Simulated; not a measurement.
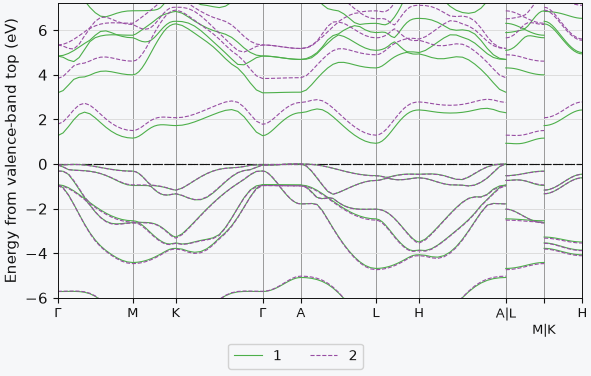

Band structures of SnSeS, space group P3m1 (No. 156), 3 atoms in the cell (a = 3.760 Å, c = 6.364 Å (hexagonal axes)), by two methods on the same cell. Each is counted from its own valence-band top.

### Which curve is which? The methods: PBEsol, r2SCAN.

1 is PBEsol; 2 is r2SCAN. PBEsol gives a gap of 0.91 eV along the path and r2SCAN gives a gap of 1.28 eV along the path.

Settings. PBEsol: built-in PAW, no spin polarisation, no spin-orbit coupling, 8×8×4 k mesh, 420 eV cutoff, Fermi-Dirac smearing of 0.05 eV. r2SCAN: built-in PAW, no spin polarisation, no spin-orbit coupling, 8×8×4 k mesh, 500 eV cutoff, Fermi-Dirac smearing of 0.05 eV.

Spin-orbit coupling is left out, which matters for Sn and Se. The PAW data sets were made with another functional. LDA, GGA and most meta-GGA functionals understate gaps. The cell comes from a database of computed structures, and whether it is the stable form of this composition wasn't checked.

Wall times with 3 atoms in the input: PBEsol band structure, 11 s; r2SCAN band structure, 18 s. They ran on one thread of Intel Xeon at 2.3 GHz. Each time covers all that its run computed. The hosts were shared, so the times are rough. The program was a development build.
